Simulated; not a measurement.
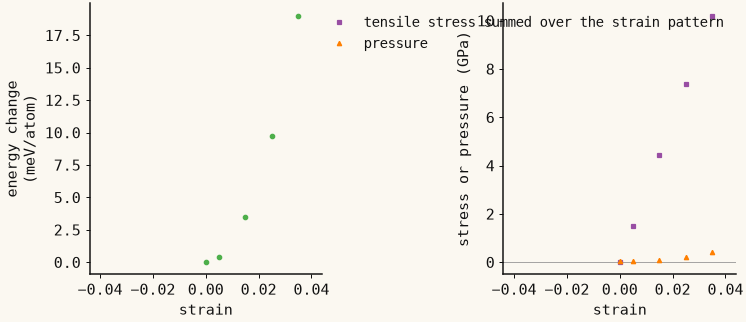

The picture above shows the energy change, tensile stress summed over the strain pattern and pressure against strain for ScAl₃, space group Pm-3m (No. 221).

Starting cell:
```yaml
crystal:
  lattice:
    - [4.07130, 0.00000, 0.00000]
    - [0.00000, 4.07130, 0.00000]
    - [0.00000, 0.00000, 4.07130]
  atoms:
    - { symbol: Sc, position: [0.00000, 0.00000, 0.00000] }
    - { symbol: Al, position: [0.50000, 0.00000, 0.50000] }
    - { symbol: Al, position: [0.00000, 0.50000, 0.50000] }
    - { symbol: Al, position: [0.50000, 0.50000, 0.00000] }
```

Method: homogeneous strain of a crystal along one Voigt pattern with engineering shear, fractional coordinates fixed, by plane-wave density functional theory with PAW datasets, free energies less that of the undisturbed cell, pressure positive in compression; scalar-relativistic. Level: PBEsol, no spin polarisation.

- wave cutoff: 420 eV
- k mesh: 12×12×12
- occupations: Gaussian
- smearing width: 0.15 eV
- k shift: (0, 0, 0) (mesh steps)
- start: relaxed
- strain pattern: (1, -1, 0, 0, 0, 0) (xx yy zz yz xz xy with engineering shear)

The points at strain −0.03, −0.01, 0.02 and 0.04 follow from computed ones by symmetry.

The points at strain −0.040, −0.030, −0.020, −0.010, 0.010, 0.020, 0.030 and 0.040 are left out of the plot. What values does the calculation give there?

```json
{"strain": "-0.040", "energy change (meV/atom)": "24.75", "tensile stress summed over the strain pattern (GPa)": "-11.6", "pressure (GPa)": "0.513"}
{"strain": "-0.030", "energy change (meV/atom)": "14.00", "tensile stress summed over the strain pattern (GPa)": "-8.8", "pressure (GPa)": "0.308"}
{"strain": "-0.020", "energy change (meV/atom)": "6.24", "tensile stress summed over the strain pattern (GPa)": "-5.9", "pressure (GPa)": "0.158"}
{"strain": "-0.010", "energy change (meV/atom)": "1.56", "tensile stress summed over the strain pattern (GPa)": "-3.0", "pressure (GPa)": "0.067"}
{"strain": "0.010", "energy change (meV/atom)": "1.56", "tensile stress summed over the strain pattern (GPa)": "3.0", "pressure (GPa)": "0.067"}
{"strain": "0.020", "energy change (meV/atom)": "6.24", "tensile stress summed over the strain pattern (GPa)": "5.9", "pressure (GPa)": "0.158"}
{"strain": "0.030", "energy change (meV/atom)": "14.00", "tensile stress summed over the strain pattern (GPa)": "8.8", "pressure (GPa)": "0.308"}
{"strain": "0.040", "energy change (meV/atom)": "24.75", "tensile stress summed over the strain pattern (GPa)": "11.6", "pressure (GPa)": "0.513"}
```

Cost: 9 of the runs behind this (PBEsol single point; inputs of 4 atoms) took 4.9 to 15 s of wall time each (median 14 s), on one thread of Arm Neoverse V2. Launch command: `dft run input.yaml --threads 1 --pin off --max-ram 2560MiB --backend cpu --events-out ev --progress --plain --runs-dir out`. The hosts were shared, so the times are rough. The program was a development build.
